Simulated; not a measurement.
# Energy of SnO$_{2}$ along a shift of atoms along one path

System: SnO$_{2}$ (Amm2, 6 atoms in the cell).
Method: DFT r2SCAN, scalar-relativistic, plane waves, PAW, no spin polarisation.

The 7 runs differ only in the geometry, by a shift of atoms along one path in a fixed cell. The shift s is measured from run 4: O4 moves along the Cartesian direction (0.71, 0.71, 0.00), and Sn2, O3, O5 and O6 with it in fixed proportion. The structure derives from an entry of the Crystallography Open Database.

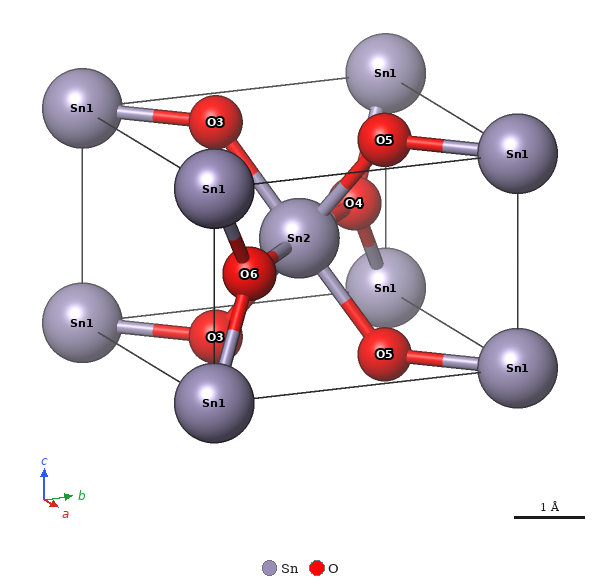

Figure 1. The structure of run 4 (ball-and-stick view of the cell of the calculation, seen slightly off an axis; atoms are numbered from 1 in the order of the input). An atom can appear more than once, as a periodic image.

**Input of run 4**
```yaml
crystal:
  lattice:
    - [4.7602164759, 0.0, 0.0]
    - [0.0, 4.7602164759, 0.0]
    - [0.0, 0.0, 3.2005650981]
  atoms:
    - { symbol: Sn, position: [7.46766e-05, 7.46766e-05, 0.0] }
    - { symbol: Sn, position: [0.4986181758, 0.4986181758, 0.5] }
    - { symbol: O, position: [0.3062865579, 0.3062865579, 0.0] }
    - { symbol: O, position: [0.1985628543, 0.8103498511, 0.5] }
    - { symbol: O, position: [0.6944995611, 0.6944995611, 0.0] }
    - { symbol: O, position: [0.8103498511, 0.1985628543, 0.5] }
basis:
  ecutwfc: 500
kpoints:
  mp_grid: { grid: [6, 6, 8] }
hamiltonian:
  xc: r2scan
scf:
  occupations: { method: gaussian, width: 0.05 }
output:
  forces: true
  stress: true
  eigenvalues: true
```

Command:
```bash
dft run input.yaml --threads 2 --pin off --max-ram 5120MiB --backend cpu --events-out ev --progress --plain --runs-dir out
```

Run 5 differs from it as follows:
```diff
-    - { symbol: Sn, position: [7.46766e-05, 7.46766e-05, 0.0] }
-    - { symbol: Sn, position: [0.4986181758, 0.4986181758, 0.5] }
-    - { symbol: O, position: [0.3062865579, 0.3062865579, 0.0] }
-    - { symbol: O, position: [0.1985628543, 0.8103498511, 0.5] }
-    - { symbol: O, position: [0.6944995611, 0.6944995611, 0.0] }
-    - { symbol: O, position: [0.8103498511, 0.1985628543, 0.5] }
+    - { symbol: Sn, position: [0.0001120149, 0.0001120149, 0.0] }
+    - { symbol: Sn, position: [0.4979272638, 0.4979272638, 0.5] }
+    - { symbol: O, position: [0.3064830876, 0.3064830876, 0.0] }
+    - { symbol: O, position: [0.2007910306, 0.8125780274, 0.5] }
+    - { symbol: O, position: [0.6946960908, 0.6946960908, 0.0] }
+    - { symbol: O, position: [0.8125780274, 0.2007910306, 0.5] }
```

**Results, with one run withheld**

| run | shift s of O4 (Å) | free energy per atom, from the lowest run given (meV) | pressure (GPa) | gap on the mesh (eV) | force along the path (eV/Å) |
| --- | --- | --- | --- | --- | --- |
| 1 | −0.1500 | 11.15 | −0.14 | 1.76 | 1.141 |
| 2 | −0.0900 | 2.64 | −0.04 | 1.76 | 0.564 |
| 3 | −0.0150 | 0.00 | −0.01 | 1.77 | −0.140 |
| 4 | 0.0000 | 0.53 | −0.02 | 1.77 | −0.281 |
| 5 | 0.0150 | ? | ? | ? | ? |
| 6 | 0.0600 | 6.17 | −0.08 | 1.76 | −0.850 |
| 7 | 0.0750 | 8.48 | −0.11 | 1.76 | −0.995 |

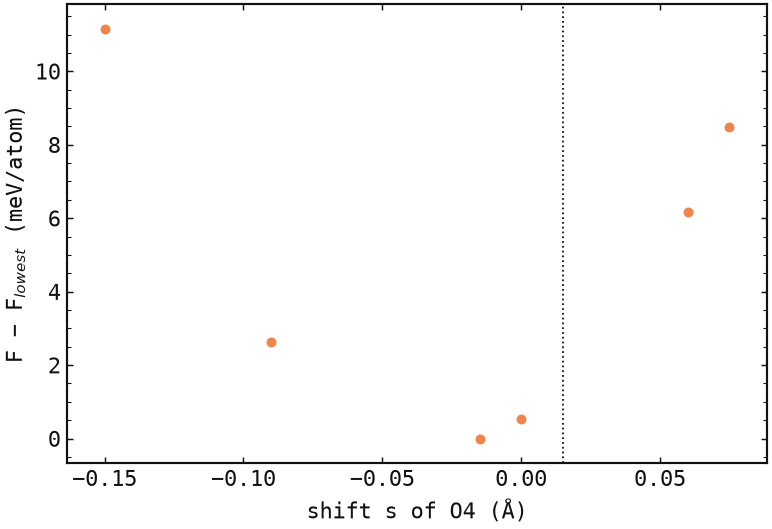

Figure 2. Free energy per atom of the runs given; the dotted line marks run 5.

What should run 5 give?

A cubic polynomial in the coordinate, fitted to the 6 runs given, misses them by at most 0.01 meV per atom. With x = s + 0.0200, it reads F = −0.10233 + 15.836 x + 785.2 x² − 18.328 x³ (meV per atom). At run 5 it gives 1.41 meV per atom, and the run itself gives 1.41. The slope of the fit gives a force −dF/ds of −0.424 eV/Å along the path (summed over the atoms that move), and the printed forces give −0.422 eV/Å. The fit has its minimum at s = −0.0301 Å.

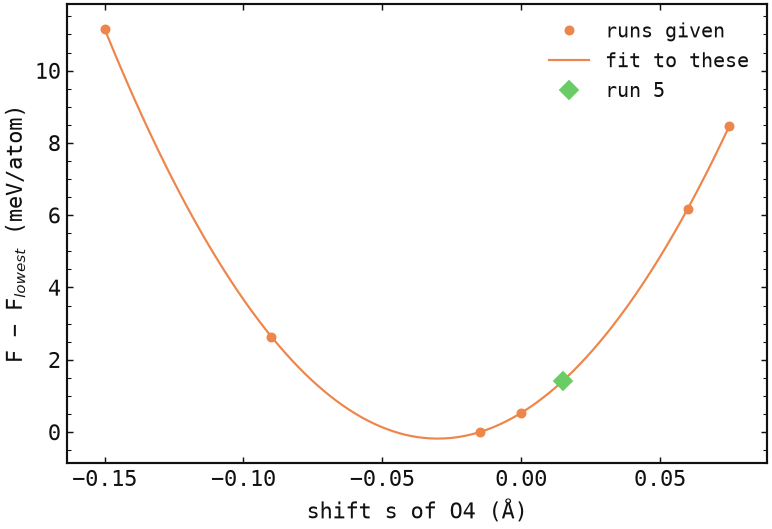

Figure 3. The fit and the withheld run.

**Output, shortened to warnings, some set-up lines, iterations and results (run 5)**
```
Basis set: ecut = 500 eV, 1867 PW (Γ), exchange–correlation on 144×144×96 points (64 copies of the dense FFT grid, shifted against one another)
Symmetry: 4 space group operations
k-points: 65 of 288 (time reversal used)
Initial density: superposition of atomic densities (neutral atoms: chi_scale 0, normalization atom), corrected by the library's trained network
[...]
SCF iter   1: F=—  HF=-14352.315065 eV  |F-HF|=—  |Δ(HF+E_count)|=         —  Δρ=1.03e-2  dr2=5.61e-2  dr2_τ=2.69e-1  ethr=1.77e-3  ⟨swp⟩=6.0  Hψ=9111  notcnv=0  defer=11
SCF iter   2: F=—  HF=-14352.419340 eV  |F-HF|=—  |Δ(HF+E_count)|=   1.04e-1  Δρ=6.12e-3  dr2=1.49e-2  dr2_τ=9.99e-4  ethr=1.08e-4  ⟨swp⟩=2.0  Hψ=3912  notcnv=0  defer=117
SCF iter   3: F=—  HF=-14352.418390 eV  |F-HF|=—  |Δ(HF+E_count)|=   9.50e-4  Δρ=8.36e-4  dr2=4.74e-4  dr2_τ=1.02e-4  ethr=2.87e-5  ⟨swp⟩=1.0  Hψ=1963  notcnv=0  defer=52
SCF iter   4: F=—  HF=-14352.418472 eV  |F-HF|=—  |Δ(HF+E_count)|=   8.22e-5  Δρ=2.95e-4  dr2=4.56e-5  dr2_τ=5.17e-6  ethr=9.12e-7  ⟨swp⟩=2.1  Hψ=2964  notcnv=0  defer=52
SCF iter   5: F=—  HF=-14352.418475 eV  |F-HF|=—  |Δ(HF+E_count)|=   2.79e-6  Δρ=1.31e-4  dr2=1.24e-5  dr2_τ=1.22e-6  ethr=8.77e-8  ⟨swp⟩=2.0  Hψ=2941  notcnv=0  defer=52
SCF iter   6: F=—  HF=-14352.418473 eV  |F-HF|=—  |Δ(HF+E_count)|=   1.93e-6  Δρ=5.60e-5  dr2=2.40e-6  dr2_τ=1.13e-7  ethr=2.38e-8  ⟨swp⟩=2.3  Hψ=2785  notcnv=0  defer=52
SCF iter   7: F=—  HF=-14352.418472 eV  |F-HF|=—  |Δ(HF+E_count)|=   5.78e-7  Δρ=1.30e-5  dr2=1.07e-7  dr2_τ=1.14e-8  ethr=4.62e-9  ⟨swp⟩=2.1  Hψ=2824  notcnv=0  defer=52
SCF iter   8: F=-14352.418472 eV  HF=-14352.418472 eV  |F-HF|=2.12e-9  |Δ(HF+E_count)|=   2.25e-9  Δρ=3.81e-6  dr2=1.08e-8  dr2_τ=6.34e-10  ethr=1.92e-10  ⟨swp⟩=9.1  Hψ=8311  …
SCF 1 converged in 8 iterations: F = -14352.418472 eV  dr2 = 1.08e-8
SCF converged after 8 iterations
Free energy (F): -14352.418472 eV
Harris-Foulkes:  -14352.418472 eV  (|F-HF|=2.12e-9)
Internal energy: -14352.418472 eV  (E = F + TS)
E sigma→0 (E₀):  -14352.418472 eV
Fermi energy:    9.764335 eV
--- Per-component energies (eV) ---
  E_band       = -164.937763
  E_kinetic    = 1085.710396
  E_local      = -2885.107980  (includes V_loc(G=0)·N_el)
  E_nonlocal   = 131.531461
  E_hartree    = 1501.867981
  E_xc         = -1035.811546
  E_vxc        = -622.679165  (∫ρ·V_xc dr)
  E_paw        = -8986.263632  (= ΣΔE_a)
  E_vpaw       = -917.432916  (= ΣTr[D̂ρ^β])
  E_aug_tail   = 0.003932  (compensation charges beyond the density's cutoff)
  E_vtau       = 39.297084  (kinetic-family band-sum trace: ∫τ·v_τ [+ j·A + Jᵃ·Aᵃ] dr)
  E_ewald      = -4165.691959
  E_core_change = 1.342876  (= ΣΔE_core)
  E_smearing   = -0.000000  (= −TS)
  E_closure    = 0.000000  (closes the sum)
  Σ components = -14352.418472   (vs F -14352.418472, Δ=0.00e0)
--- Forces (eV/Å), atoms counted from 1 ---
  atom   1  Sn    -0.01316550    -0.01316550     0.00000000
  atom   2  Sn     0.25079293     0.25079293     0.00000000
  atom   3  O     -0.00820588    -0.00820588     0.00000000
  atom   4  O     -0.10807346    -0.11076300     0.00000000
  atom   5  O     -0.01057951    -0.01057951     0.00000000
  atom   6  O     -0.11076300    -0.10807346     0.00000000
  max |Σ_I F_I| component: 5.58e-6 eV/Å
--- Stress (GPa, compression-positive) ---
       -0.063548       0.021414       0.000000
        0.021414      -0.063548       0.000000
        0.000000       0.000000       0.040345
  P = ⅓ Tr σ = -0.0289 GPa (-0.289 kbar)
```

Timing: 7 timed runs behind this (r2SCAN single point; inputs of 6 atoms) needed 11 to 14 s of wall time each (median 12 s), on 2 threads of Intel Xeon at 2.7 GHz. The hosts were shared, and the program was a development build.
